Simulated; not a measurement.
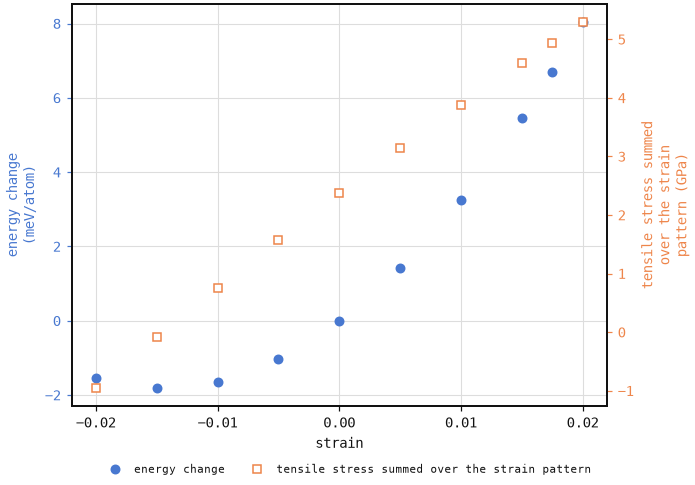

Caption: Energy change and tensile stress summed over the strain pattern against strain for TiAl, space group P-6m2 (No. 187).

The energy falls towards negative values, so the start isn't a stationary minimum along this path. The energy change is −1.55 meV/atom at strain −0.0200 and 8.03 meV/atom at 0.0200; the lowest computed point is at strain −0.0150 (−1.81 meV/atom), in a single well. The tensile stress summed over the strain pattern rises from −0.953 GPa at strain −0.0200 to 5.288 GPa at 0.0200, and changes sign near −0.0145. The slope of stress against strain at the start, which at zero pressure is the clamped-ion constant C11, is 156 GPa. The second derivative of tensile stress is −1020 GPa.

How it was computed, with an electronic-structure code: homogeneous strain of a crystal along one Voigt pattern with engineering shear, fractional coordinates fixed, by plane-wave density functional theory with PAW datasets, free energies less that of the undisturbed cell; scalar-relativistic. Level: PBEsol, no spin polarisation.

wave cutoff 420 eV; k mesh 18×18×10; occupations Gaussian; smearing width 0.15 eV; k shift (0, 0, 0) (mesh steps); start as given; strain pattern (1, 0, 0, 0, 0, 0) (xx yy zz yz xz xy with engineering shear).

Starting cell:
```
CELL_PARAMETERS angstrom
2.86726 0.00000 0.00000
-1.43363 2.48312 0.00000
0.00000 0.00000 4.67808
ATOMIC_POSITIONS crystal
Ti 0.00000 0.00000 0.00000
Al 0.33333 0.66667 0.50000
```

Note: reference crystal is not relaxed.

Time and hardware: 10 of the runs behind this (PBEsol single point; inputs of 2 atoms) took 15 to 27 s of wall time each (median 18 s), on one thread of AMD EPYC 7R43 (Zen 3) or Intel Xeon at 2.5 GHz (Skylake/Cascade Lake). Launch command: `dft run input.yaml --threads 1 --pin off --max-ram 2560MiB --backend cpu --events-out ev --progress --plain --runs-dir out`. The hosts were shared with other jobs. The program was a development build.
